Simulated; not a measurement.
## BaSi2: single-point calculation

- system: BaSi2 (P-3m1, 3 atoms in the cell)
- method: DFT, PBE, plane waves, PAW, spin-orbit coupling

The structure derives from an entry of the Crystallography Open Database. Figures and captions count atoms from 1; the log counts them from 0 in places.

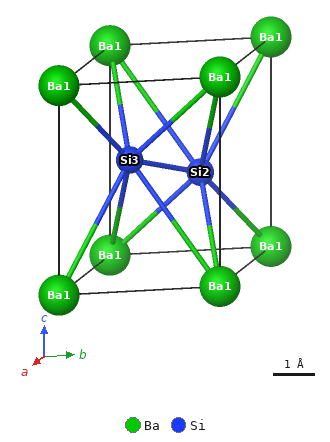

Fig. 1: The structure (ball-and-stick view of the cell of the calculation, seen slightly off an axis; atoms are numbered from 1 in the order of the input).

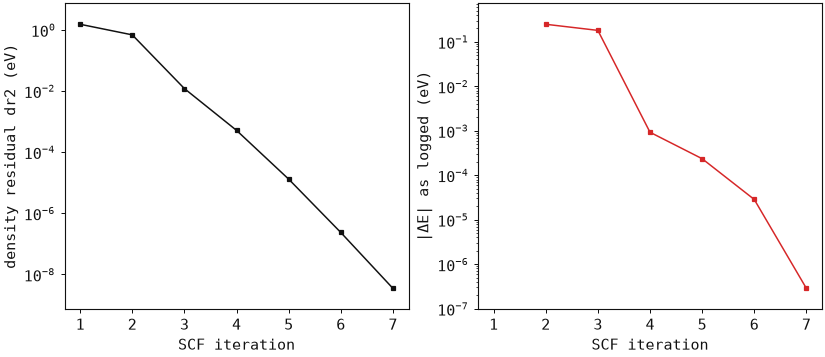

Fig. 2: Convergence of the self-consistent field: density residual dr2 and size of the energy change against the SCF iteration. The residual falls at every step.

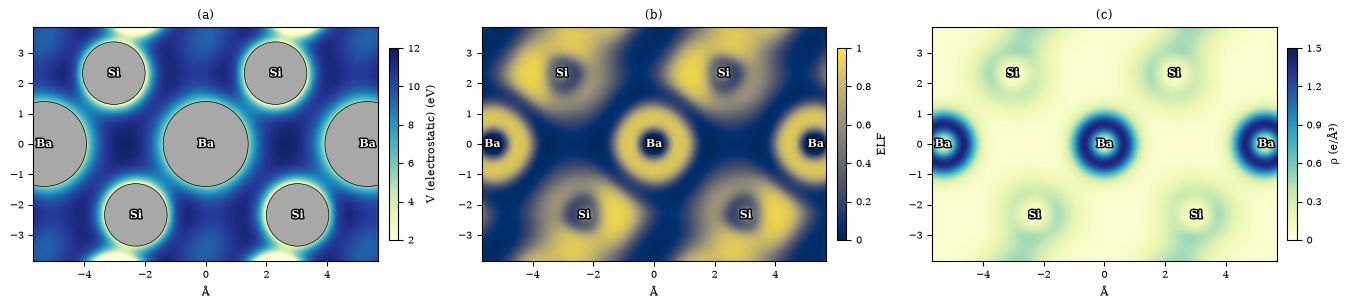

Fig. 3: (a) electrostatic potential (local pseudopotential plus Hartree) felt by an electron; (b) electron localisation function; (c) valence charge density (pseudo) on the (110) plane of the conventional cell. Grey discs, where drawn, cover atomic cores. The plane passes through Ba and Si nuclei. Away from the nuclei the density in this plane falls to 0.04 e/Å³ at its lowest. The strong features right at Ba lie inside the PAW spheres (semicore, d or f shells) and say nothing about bonding. Outside the cores the potential energy rises away from the atoms and is highest about 2.4 Å from the nearest atoms; outside the discs it spans about 10 eV, and its zero is arbitrary. Core electrons are frozen (PAW), so the fields are smoothed inside the atomic spheres.

These pictures come from the run below.

Input:
```yaml
crystal:
  lattice:
    - [4.046997036422, 0.0, 0.0]
    - [-2.023498518211, 3.504802242581, 0.0]
    - [0.0, 0.0, 5.3299988395]
  atoms:
    - { symbol: Ba, position: [0.0, 0.0, 0.0] }
    - { symbol: Si, position: [0.3333333333333, 0.6666666666667, 0.432] }
    - { symbol: Si, position: [0.6666666666667, 0.3333333333333, 0.568] }
basis:
  ecutwfc: 420
  ecutrho_ratio: 8
kpoints:
  mp_grid: { grid: [8, 8, 6] }
hamiltonian:
  xc: pbe
scf:
  occupations: { method: gaussian, width: 0.05 }
output:
  forces: true
  stress: true
  write_density: true
  write_potential: true
  elf: true
  volumetric_format: npy
magnetization:
  noncollinear: true
  spin_orbit: true
```

Launch command:
```bash
dft run input.yaml --threads 4 --pin off --max-ram 9216MiB --backend cpu --events-out ev --progress --plain --runs-dir out
```

Log:
```
Engine: dft, x86_64-unknown-linux-gnu
Pseudopotentials: kind: paw_fr
Pseudopotential: Ba, paw_fr, valence charge 10, recommended cutoff 420 eV (normal), Ba.paw#standard-fr
Pseudopotential: Si, paw_fr, valence charge 4, recommended cutoff 420 eV (normal), Si.paw#standard-fr
Functional definition: PBE
  parameter kappa = 0.804
  parameter beta = 0.06672455060314922
  exchange = pbe_x(kappa = kappa, mu = beta*pi^2/3)
  correlation = pbe_c(beta = beta)
non-collinear run that drives no moment, with spin-orbit: no starting moment large enough to seed its density (crystal.atoms[].spin), no starting occupations that ask for one, no magnetisation constraint and no magnetic field, so the semilocal B_xc is pinned to zero
Crystal: 3 atoms, lattice volume = 75.600 Å³
Basis set: ecut = 420 eV, 1457 PW (Γ), exchange–correlation on 80×80×108 points (8 copies of the dense FFT grid, shifted against one another)
Bands: 26, of which v1, the nominal top of the filled ones, is band 18 counted from 1 (17 counted from 0)
Symmetry: 12 space group operations + 12 with time reversal
Magnetic group: BNS 164.86 (UNI 1316), of the structure as read, at distance tolerance 4.2e-5 Å
k-points: 50 of 384
Projection manifold: j_resolved (fully-relativistic pseudo-atomic orbitals)
Non-local potential: Ba, projectors of the file, l = 0: 3, l = 1: 4, l = 2: 4, l = 3: 4
Non-local potential: Si, projectors of the file, l = 0: 2, l = 1: 4, l = 2: 4
PAW form: soft (Blöchl's): semilocal exchange-correlation on the pseudo side does not see the compensation charge
PAW one-centre angular grid: Ba, 194 points (default); XC on 64 Gauss nodes
PAW one-centre angular grid: Si, 110 points (default); XC on 64 Gauss nodes
Initial density: superposition of atomic densities (chi_scale 0.1, normalization cell, long waves kept (reshape's long-wave potential 0.00 eV rms))
Initial wavefunctions: pseudopotential atomic-orbital guess
Functional: x = pbe(κ = 0.804, μ = 0.2195149727645171), c = pbe(β = 0.06672455060314922)
SCF iter   1: F=—  HF=-7227.461698 eV  |F-HF|=—  |Δ(HF+E_count)|=         —  Δρ=2.84e-2  dr2=1.51e0  dr2_m=0.00e0 (ungated)  ethr=3.10e-3  |M|=0.00e0 ∫|m|=0.00e0 μB  |m|>n=0.0e0 m-floor=0.0e0 τ_xc=0.0e0  β_m=0.30  ⟨swp⟩=9.7  Hψ=4261  notcnv=0  defer=2
preconditioner: auto → Resta (q_TF=auto, 2.148 Å⁻¹)  ε∞=3.9  [insulator: Δε(μ)=0.052 eV  Ē_g=9.954 eV  σ=0.050 eV  W_gap=0.54  n_scr=20 (ndim 8)  ℏωp=17.1 eV  f_vac=0.000  D(μ)=0.53/eV (n_scr^D=0)  ε∞_Penn≈3.9]
spin=Noncollinear: Resta preconditioning applied to the charge; magnetization (m_x, m_y, m_z) channels mix plain (no charge-response kernel on spin).
SCF iter   2: F=—  HF=-7227.214787 eV  |F-HF|=—  |Δ(HF+E_count)|=   2.47e-1  Δρ=2.07e-2  dr2=6.80e-1  dr2_m=0.00e0 (ungated)  ethr=3.10e-3  |M|=0.00e0 ∫|m|=0.00e0 μB  |m|>n=0.0e0 m-floor=0.0e0 τ_xc=0.0e0  β_m=0.62  ⟨swp⟩=2.6  Hψ=1024  notcnv=0  defer=136
SCF iter   3: F=—  HF=-7227.034643 eV  |F-HF|=—  |Δ(HF+E_count)|=   1.80e-1  Δρ=3.56e-3  dr2=1.19e-2  dr2_m=0.00e0 (ungated)  ethr=3.10e-3  |M|=0.00e0 ∫|m|=0.00e0 μB  |m|>n=0.0e0 m-floor=0.0e0 τ_xc=0.0e0  β_m=0.78  ⟨swp⟩=3.3  Hψ=1082  notcnv=0  defer=136
SCF iter   4: F=—  HF=-7227.035567 eV  |F-HF|=—  |Δ(HF+E_count)|=   9.24e-4  Δρ=7.10e-4  dr2=5.11e-4  dr2_m=0.00e0 (ungated)  ethr=6.59e-5  |M|=0.00e0 ∫|m|=0.00e0 μB  |m|>n=0.0e0 m-floor=0.0e0 τ_xc=0.0e0  β_m=0.89  ⟨swp⟩=2.8  Hψ=1303  notcnv=0  defer=132
SCF iter   5: F=—  HF=-7227.035802 eV  |F-HF|=—  |Δ(HF+E_count)|=   2.35e-4  Δρ=1.29e-4  dr2=1.30e-5  dr2_m=0.00e0 (ungated)  ethr=2.84e-6  |M|=0.00e0 ∫|m|=0.00e0 μB  |m|>n=0.0e0 m-floor=0.0e0 τ_xc=0.0e0  β_m=0.95  ⟨swp⟩=2.5  Hψ=844  notcnv=0  defer=132
SCF iter   6: F=—  HF=-7227.035831 eV  |F-HF|=—  |Δ(HF+E_count)|=   2.85e-5  Δρ=2.03e-5  dr2=2.34e-7  dr2_m=0.00e0 (ungated)  ethr=7.22e-8  |M|=0.00e0 ∫|m|=0.00e0 μB  |m|>n=0.0e0 m-floor=0.0e0 τ_xc=0.0e0  β_m=0.97  ⟨swp⟩=2.6  Hψ=927  notcnv=0  defer=132
SCF iter   7: F=-7227.035831 eV  HF=-7227.035831 eV  |F-HF|=3.36e-9  |Δ(HF+E_count)|=   2.86e-7  Δρ=2.26e-6  dr2=3.47e-9  dr2_m=0.00e0 (ungated)  ethr=5.56e-10  |M|=0.00e0 ∫|m|=0.00e0 μB  |m|>n=0.0e0 m-floor=0.0e0 τ_xc=0.0e0  ⟨swp⟩=15.3  Hψ=5341  notcnv=0
SCF 1 converged in 7 iterations: F = -7227.035831 eV  dr2 = 3.47e-9
  greatest PAW one-centre occupation: 0.955 electrons in one spin orbital (limit 2), on the Ba atom at site 0 (counted from 0), in its partial waves of l = 0
SCF converged after 7 iterations
Magnetization: |M| = 0.0000 μB,  M = (+0.0000, +0.0000, +0.0000) μB
Absolute magnetization: 0.0000 μB (∫|m|)
  site 0: m = (+0.0000, +0.0000, +0.0000) μB, |m| = 0.0000 μB  (R = 1.35 Å)
  site 1: m = (+0.0000, +0.0000, +0.0000) μB, |m| = 0.0000 μB  (R = 1.01 Å)
  site 2: m = (+0.0000, +0.0000, +0.0000) μB, |m| = 0.0000 μB  (R = 1.01 Å)
Free energy (F): -7227.035831 eV
Harris-Foulkes:  -7227.035831 eV  (|F-HF|=3.36e-9)
Internal energy: -7227.035656 eV  (E = F + TS)
E sigma→0 (E₀):  -7227.035744 eV
Entropy (-TS):   -0.000175 eV (-0.058 meV/atom)
Fermi energy:    8.858529 eV
--- Per-component energies (eV) ---
  E_band       = -18.808413
  E_kinetic    = 249.746970
  E_local      = -287.918243  (includes V_loc(G=0)·N_el)
  E_nonlocal   = 108.615946
  E_hartree    = 90.844093
  E_xc         = -279.250337
  E_vxc        = -230.258206  (∫ρ·V_xc dr)
  E_paw        = -6255.673667  (= ΣΔE_a)
  E_vpaw       = -40.683048  (= ΣTr[D̂ρ^β])
  E_aug_tail   = 0.000001  (compensation charges beyond the density's cutoff)
  E_ewald      = -853.400419
  E_smearing   = -0.000175  (= −TS)
  E_closure    = 0.000000  (closes the sum)
  Σ components = -7227.035831   (vs F -7227.035831, Δ=0.00e0)
--- Forces (eV/Å), atoms counted from 1 ---
  atom   1  Ba    -0.00000000    -0.00000000     0.00000000
  atom   2  Si     0.00000000    -0.00000000     0.03839244
  atom   3  Si     0.00000000     0.00000000    -0.03839244
  max |Σ_I F_I| component: 4.63e-18 eV/Å
--- Stress (GPa, compression-positive) ---
        0.998304       0.000000       0.000000
        0.000000       0.998304       0.000000
        0.000000       0.000000       0.796089
  P = ⅓ Tr σ = 0.9309 GPa (9.309 kbar)
--- Band table (eV; the first three rows and the last of 50) ---
  k-point 0: bands = ["-18.8656", "-18.8656", "-5.4198", "-5.4198", "-3.5617", "-3.5617", "-3.1019", "-3.1019", "-2.0614", "-2.0614", "5.8983", "5.8983", "7.1256", "7.1256", "7.1460", "7.1460", "7.7074", "7.7074", "9.2337", "9.2337", "10.8573", "10.8573", "10.9140", "10.9140", "12.2242", "12.2242"]
  k-point 1: bands = ["-18.8647", "-18.8647", "-5.4592", "-5.4592", "-3.6872", "-3.6872", "-3.0998", "-3.0998", "-1.7701", "-1.7701", "5.3418", "5.3418", "7.1724", "7.1724", "7.1945", "7.1945", "8.2439", "8.2439", "9.2907", "9.2907", "10.4703", "10.4703", "10.5102", "10.5102", "11.9047", "11.9047"]
  k-point 2: bands = ["-18.8630", "-18.8630", "-5.5388", "-5.5388", "-3.8533", "-3.8533", "-3.0955", "-3.0955", "-1.2383", "-1.2383", "4.5211", "4.5211", "7.2755", "7.2755", "7.3021", "7.3021", "9.0573", "9.0573", "9.5328", "9.5328", "9.9656", "9.9656", "9.9862", "9.9862", "11.3774", "11.3774"]
  k-point 49: bands = ["-18.7517", "-18.7517", "-5.6909", "-5.6909", "-3.8776", "-3.8776", "-3.6825", "-3.6825", "0.3465", "0.3465", "1.2243", "1.2243", "4.9546", "4.9546", "7.3113", "7.3113", "7.4641", "7.4641", "10.8554", "10.8554", "11.7112", "11.7112", "11.8085", "11.8085", "12.6234", "12.6234"]
```

File rho_z.tsv:
```
# z_ang	rho[e/angstrom^3]	m_x[e/angstrom^3]	m_y[e/angstrom^3]	m_z[e/angstrom^3]	m_norm[e/angstrom^3]
# format = dft-planar-average/11
# lattice	4.046997036	0.000000000	0.000000000
# lattice	-2.023498518	3.504802243	0.000000000
# lattice	0.000000000	0.000000000	5.329998839
# sites	3
# site	56	0.000000000	0.000000000	0.000000000
# site	14	0.000000000	2.336534828	2.302559499
# site	14	2.023498518	1.168267414	3.027439341
0.000000	3.647195e-1	0.000000e0	0.000000e0	0.000000e0	0.000000e0
0.098704	3.645315e-1	0.000000e0	0.000000e0	0.000000e0	0.000000e0
0.197407	3.634325e-1	0.000000e0	0.000000e0	0.000000e0	0.000000e0
0.296111	3.597531e-1	0.000000e0	0.000000e0	0.000000e0	0.000000e0
0.394815	3.508519e-1	0.000000e0	0.000000e0	0.000000e0	0.000000e0
0.493518	3.340573e-1	0.000000e0	0.000000e0	0.000000e0	0.000000e0
0.592222	3.082331e-1	0.000000e0	0.000000e0	0.000000e0	0.000000e0
0.690926	2.749673e-1	0.000000e0	0.000000e0	0.000000e0	0.000000e0
0.789629	2.384124e-1	0.000000e0	0.000000e0	0.000000e0	0.000000e0
0.888333	2.037816e-1	0.000000e0	0.000000e0	0.000000e0	0.000000e0
0.987037	1.754778e-1	0.000000e0	0.000000e0	0.000000e0	0.000000e0
1.085741	1.559279e-1	0.000000e0	0.000000e0	0.000000e0	0.000000e0
1.184444	1.454936e-1	0.000000e0	0.000000e0	0.000000e0	0.000000e0
1.283148	1.430853e-1	0.000000e0	0.000000e0	0.000000e0	0.000000e0
1.381852	1.469012e-1	0.000000e0	0.000000e0	0.000000e0	0.000000e0
1.480555	1.549238e-1	0.000000e0	0.000000e0	0.000000e0	0.000000e0
1.579259	1.651797e-1	0.000000e0	0.000000e0	0.000000e0	0.000000e0
1.677963	1.760327e-1	0.000000e0	0.000000e0	0.000000e0	0.000000e0
1.776666	1.865366e-1	0.000000e0	0.000000e0	0.000000e0	0.000000e0
1.875370	1.965799e-1	0.000000e0	0.000000e0	0.000000e0	0.000000e0
1.974074	2.066465e-1	0.000000e0	0.000000e0	0.000000e0	0.000000e0
2.072777	2.173029e-1	0.000000e0	0.000000e0	0.000000e0	0.000000e0
2.171481	2.286929e-1	0.000000e0	0.000000e0	0.000000e0	0.000000e0
2.270185	2.402781e-1	0.000000e0	0.000000e0	0.000000e0	0.000000e0
2.368888	2.509751e-1	0.000000e0	0.000000e0	0.000000e0	0.000000e0
2.467592	2.595647e-1	0.000000e0	0.000000e0	0.000000e0	0.000000e0
2.566296	2.650798e-1	0.000000e0	0.000000e0	0.000000e0	0.000000e0
2.664999	2.669735e-1	0.000000e0	0.000000e0	0.000000e0	0.000000e0
2.763703	2.650798e-1	0.000000e0	0.000000e0	0.000000e0	0.000000e0
2.862407	2.595647e-1	0.000000e0	0.000000e0	0.000000e0	0.000000e0
2.961110	2.509751e-1	0.000000e0	0.000000e0	0.000000e0	0.000000e0
3.059814	2.402781e-1	0.000000e0	0.000000e0	0.000000e0	0.000000e0
3.158518	2.286929e-1	0.000000e0	0.000000e0	0.000000e0	0.000000e0
3.257222	2.173029e-1	0.000000e0	0.000000e0	0.000000e0	0.000000e0
3.355925	2.066465e-1	0.000000e0	0.000000e0	0.000000e0	0.000000e0
3.454629	1.965799e-1	0.000000e0	0.000000e0	0.000000e0	0.000000e0
3.553333	1.865366e-1	0.000000e0	0.000000e0	0.000000e0	0.000000e0
3.652036	1.760327e-1	0.000000e0	0.000000e0	0.000000e0	0.000000e0
3.750740	1.651797e-1	0.000000e0	0.000000e0	0.000000e0	0.000000e0
3.849444	1.549238e-1	0.000000e0	0.000000e0	0.000000e0	0.000000e0
3.948147	1.469012e-1	0.000000e0	0.000000e0	0.000000e0	0.000000e0
4.046851	1.430853e-1	0.000000e0	0.000000e0	0.000000e0	0.000000e0
4.145555	1.454936e-1	0.000000e0	0.000000e0	0.000000e0	0.000000e0
4.244258	1.559279e-1	0.000000e0	0.000000e0	0.000000e0	0.000000e0
4.342962	1.754778e-1	0.000000e0	0.000000e0	0.000000e0	0.000000e0
4.441666	2.037816e-1	0.000000e0	0.000000e0	0.000000e0	0.000000e0
4.540369	2.384124e-1	0.000000e0	0.000000e0	0.000000e0	0.000000e0
4.639073	2.749673e-1	0.000000e0	0.000000e0	0.000000e0	0.000000e0
4.737777	3.082331e-1	0.000000e0	0.000000e0	0.000000e0	0.000000e0
4.836480	3.340573e-1	0.000000e0	0.000000e0	0.000000e0	0.000000e0
4.935184	3.508519e-1	0.000000e0	0.000000e0	0.000000e0	0.000000e0
5.033888	3.597531e-1	0.000000e0	0.000000e0	0.000000e0	0.000000e0
5.132591	3.634325e-1	0.000000e0	0.000000e0	0.000000e0	0.000000e0
5.231295	3.645315e-1	0.000000e0	0.000000e0	0.000000e0	0.000000e0
```

File v_z.tsv:
```
# z_ang	v_es[eV]	v_tot[eV]	b_x[eV]	b_y[eV]	b_z[eV]
# format = dft-planar-average/11
# xc	pbe
# density_cutoff_ev	3360
# datasets	Ba=:simpson_from_first_knot:soft	Si=:simpson_from_first_knot:soft
# lattice	4.046997036	0.000000000	0.000000000
# lattice	-2.023498518	3.504802243	0.000000000
# lattice	0.000000000	0.000000000	5.329998839
# sites	3
# site	56	0.000000000	0.000000000	0.000000000
# site	14	0.000000000	2.336534828	2.302559499
# site	14	2.023498518	1.168267414	3.027439341
0.000000	-1.304904e0	-1.200001e1	0.000000e0	0.000000e0	0.000000e0
0.098704	-1.190933e0	-1.185076e1	0.000000e0	0.000000e0	0.000000e0
0.197407	-8.531324e-1	-1.140725e1	0.000000e0	0.000000e0	0.000000e0
0.296111	-3.039669e-1	-1.068634e1	0.000000e0	0.000000e0	0.000000e0
0.394815	4.388744e-1	-9.713171e0	0.000000e0	0.000000e0	0.000000e0
0.493518	1.352823e0	-8.524532e0	0.000000e0	0.000000e0	0.000000e0
0.592222	2.410231e0	-7.166733e0	0.000000e0	0.000000e0	0.000000e0
0.690926	3.571879e0	-5.702916e0	0.000000e0	0.000000e0	0.000000e0
0.789629	4.780601e0	-4.210265e0	0.000000e0	0.000000e0	0.000000e0
0.888333	5.954921e0	-2.785748e0	0.000000e0	0.000000e0	0.000000e0
0.987037	6.996284e0	-1.535714e0	0.000000e0	0.000000e0	0.000000e0
1.085741	7.808183e0	-5.684338e-1	0.000000e0	0.000000e0	0.000000e0
1.184444	8.329533e0	3.587987e-2	0.000000e0	0.000000e0	0.000000e0
1.283148	8.551836e0	2.593039e-1	0.000000e0	0.000000e0	0.000000e0
1.381852	8.509616e0	1.419466e-1	0.000000e0	0.000000e0	0.000000e0
1.480555	8.191069e0	-3.133690e-1	0.000000e0	0.000000e0	0.000000e0
1.579259	7.535135e0	-1.146153e0	0.000000e0	0.000000e0	0.000000e0
1.677963	6.565039e0	-2.337628e0	0.000000e0	0.000000e0	0.000000e0
1.776666	5.389193e0	-3.819511e0	0.000000e0	0.000000e0	0.000000e0
1.875370	4.127283e0	-5.446975e0	0.000000e0	0.000000e0	0.000000e0
1.974074	2.867857e0	-7.071302e0	0.000000e0	0.000000e0	0.000000e0
2.072777	1.679902e0	-8.583856e0	0.000000e0	0.000000e0	0.000000e0
2.171481	6.011041e-1	-9.930738e0	0.000000e0	0.000000e0	0.000000e0
2.270185	-3.981641e-1	-1.112107e1	0.000000e0	0.000000e0	0.000000e0
2.368888	-1.318076e0	-1.216852e1	0.000000e0	0.000000e0	0.000000e0
2.467592	-2.074477e0	-1.303880e1	0.000000e0	0.000000e0	0.000000e0
2.566296	-2.567815e0	-1.363269e1	0.000000e0	0.000000e0	0.000000e0
2.664999	-2.737790e0	-1.384710e1	0.000000e0	0.000000e0	0.000000e0
2.763703	-2.567815e0	-1.363269e1	0.000000e0	0.000000e0	0.000000e0
2.862407	-2.074477e0	-1.303880e1	0.000000e0	0.000000e0	0.000000e0
2.961110	-1.318076e0	-1.216852e1	0.000000e0	0.000000e0	0.000000e0
3.059814	-3.981641e-1	-1.112107e1	0.000000e0	0.000000e0	0.000000e0
3.158518	6.011041e-1	-9.930738e0	0.000000e0	0.000000e0	0.000000e0
3.257222	1.679902e0	-8.583856e0	0.000000e0	0.000000e0	0.000000e0
3.355925	2.867857e0	-7.071302e0	0.000000e0	0.000000e0	0.000000e0
3.454629	4.127283e0	-5.446975e0	0.000000e0	0.000000e0	0.000000e0
3.553333	5.389193e0	-3.819511e0	0.000000e0	0.000000e0	0.000000e0
3.652036	6.565039e0	-2.337628e0	0.000000e0	0.000000e0	0.000000e0
3.750740	7.535135e0	-1.146153e0	0.000000e0	0.000000e0	0.000000e0
3.849444	8.191069e0	-3.133690e-1	0.000000e0	0.000000e0	0.000000e0
3.948147	8.509616e0	1.419466e-1	0.000000e0	0.000000e0	0.000000e0
4.046851	8.551836e0	2.593039e-1	0.000000e0	0.000000e0	0.000000e0
4.145555	8.329533e0	3.587987e-2	0.000000e0	0.000000e0	0.000000e0
4.244258	7.808183e0	-5.684338e-1	0.000000e0	0.000000e0	0.000000e0
4.342962	6.996284e0	-1.535714e0	0.000000e0	0.000000e0	0.000000e0
4.441666	5.954921e0	-2.785748e0	0.000000e0	0.000000e0	0.000000e0
4.540369	4.780601e0	-4.210265e0	0.000000e0	0.000000e0	0.000000e0
4.639073	3.571879e0	-5.702916e0	0.000000e0	0.000000e0	0.000000e0
4.737777	2.410231e0	-7.166733e0	0.000000e0	0.000000e0	0.000000e0
4.836480	1.352823e0	-8.524532e0	0.000000e0	0.000000e0	0.000000e0
4.935184	4.388744e-1	-9.713171e0	0.000000e0	0.000000e0	0.000000e0
5.033888	-3.039669e-1	-1.068634e1	0.000000e0	0.000000e0	0.000000e0
5.132591	-8.531324e-1	-1.140725e1	0.000000e0	0.000000e0	0.000000e0
5.231295	-1.190933e0	-1.185076e1	0.000000e0	0.000000e0	0.000000e0
```

Key numbers:

```csv
quantity,value
outcome,converged
space group (tolerance 0.01 Å),P-3m1 (164)
electrons treated,18
free energy,−7227.0358 eV
Fermi energy,8.859 eV
net moment of the cell,0.00 μB
integrated absolute moment,0.00 μB
pressure,0.93 GPa
largest force (length of the vector),0.038 eV/Å
hardware,"4 threads of Intel Xeon (Granite Rapids), 64 GiB of memory available, shared host"
wall time,4.5 s (CPU time 16 s)
peak memory,0.74 GiB
```

Remarks:

Settings chosen away from the usual ones: basis.ecutrho_ratio = 8.
